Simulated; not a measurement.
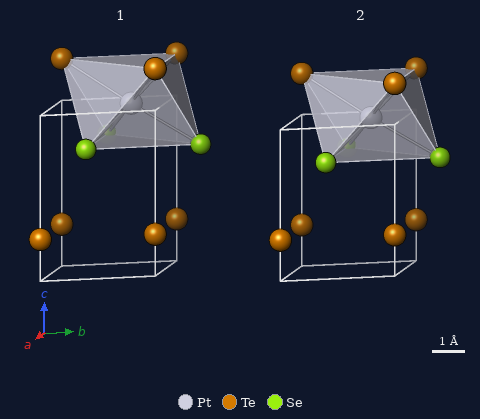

Two geometries of solid TePtSe (set up in P3m1), drawn at one scale. One is the start of a relaxation, the other its converged end. The picture is a polyhedral view of the cell of the calculation, seen slightly off an axis.

Method: Kohn-Sham DFT of a periodic cell, LDA, built-in PAW. (plane-wave cutoff 420 eV; k-point mesh 8 × 8 × 5; occupations fermi-dirac; smearing width 0.05 eV; no spin polarisation; target pressure 0 GPa; cell and atoms relaxed; force threshold 0.01 eV/Å; at most 40 steps)

**Which one is relaxed?**

Structure 2 is the relaxed one. The run lets cell and atoms move. After 6 accepted moves (7 points after the start) the energy has fallen by 34.9 meV per atom. The largest force component goes from 0.23 to 0.00072 eV/Å. The pressure goes from −4.55 to 0.00 GPa. The SCF was repeated once at an unchanged geometry on a basis and grid sized afresh for the cell, which shifted the energy by 0.5 meV per atom at most. The largest move relative to the cell is that of the Te atom, 0.093 Å along +c. By element the largest moves are Te 0.093 Å, Se 0.083 Å, Pt 0.010 Å. The drawn cell changes as follows: a = b 3.908 → 3.889 Å (−0.5 %), c 5.342 → 4.885 Å (−8.6 %); the volume changes by −9.4 %. Among the contacts that change: Se–Te 3.506 → 3.199 Å, Pt–Se 2.589 → 2.562 Å, Pt–Te 2.650 → 2.632 Å. The space group stays P3m1 (No. 156).

Limits of the set-up: without a dispersion correction the spacing of layers or molecules that only dispersion holds together is unreliable.

The LDA cell relaxation behind this (3 atoms in its input) took 31 s of wall time on 2 threads of Arm Neoverse V2, with a peak memory of 0.39 GiB. Command: `dft run input.yaml --threads 2 --pin off --max-ram 5632MiB --backend cpu --events-out ev --progress --plain --runs-dir out`. The host was shared with other jobs. The program was a development build.
